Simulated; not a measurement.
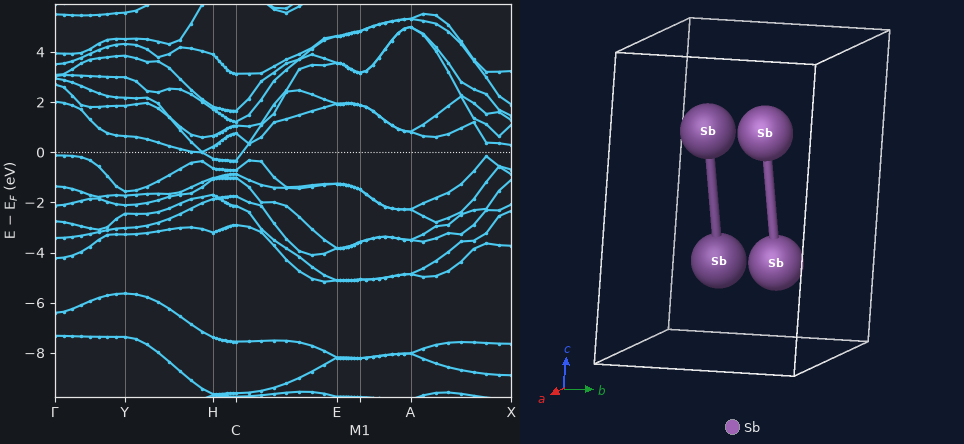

Band structure, beside the structure. Energies are counted from the Fermi level. The path runs straight from each named point to the next.

The input:

```yaml
crystal:
  lattice:
    - [4.5277, 0.0, 0.0]
    - [0.0, 4.4211, 0.0]
    - [-1.320519, 0.0, 6.364348]
  atoms:
    - { symbol: Sb, position: [0.33993, 0.25, 0.68367] }
    - { symbol: Sb, position: [0.936638, 0.75, 0.762758] }
    - { symbol: Sb, position: [0.063362, 0.25, 0.237242] }
    - { symbol: Sb, position: [0.66007, 0.75, 0.31633] }
kpoints:
  mp_grid: { grid: [6, 6, 4] }
  band_path:
    path:
      - [0.0, 0.0, 0.0]
      - [0.0, 0.0, 0.5]
      - [-0.4477206365, 0.0, 0.6305792361]
      - [-0.5, 0.0, 0.5]
      - [-0.5, 0.5, 0.5]
      - [-0.5522793635, 0.5, 0.3694207639]
      - [-0.5, 0.5, 0.0]
      - [-0.5, 0.0, 0.0]
    npoints: 8
scf:
  occupations: { method: fermi_dirac, width: 0.05 }
hamiltonian:
  xc: pbesol
  pseudopotentials: { kind: all_electron, lapw: { basis_error: 0.002 } }
output:
  forces: true
  stress: true
  eigenvalues: true
```

System: Sb, space group P2_1/m, 4 atoms in the cell.

Level of theory: PBEsol, all-electron LAPW, no spin polarisation, no spin-orbit coupling, 6×6×4 k mesh, Fermi-Dirac smearing of 0.05 eV.

Is there a gap at the Fermi level?

A metal: bands cross the Fermi level along this path.

Which levels at C lie nearest to the Fermi level?

At C the nearest levels lie 0.34 eV below and 0.76 eV above the Fermi level.

Spin-orbit coupling is left out, which matters for Sb. This isn't the form of Sb at room conditions, which is rhombohedral. Bands are joined in order of energy, so crossings between the computed points show as kinks or gaps. In reduced coordinates of the cell that was run, Y is (0, 0, 0.5), H is (−0.448, 0, 0.631), C is (−0.5, 0, 0.5), E is (−0.5, 0.5, 0.5), M1 is (−0.552, 0.5, 0.369), A is (−0.5, 0.5, 0) and X is (−0.5, 0, 0).

Time and hardware: the PBEsol band structure behind this (4 atoms in its input) took 43 s of wall time on 2 threads of AMD EPYC 7R43 (Zen 3), with a peak memory of 0.61 GiB. Launch command: `dft run input.yaml --threads 2 --pin off --max-ram 8192MiB --backend cpu --events-out ev --progress --plain --runs-dir out`. The host was shared with other jobs. The program was a development build.
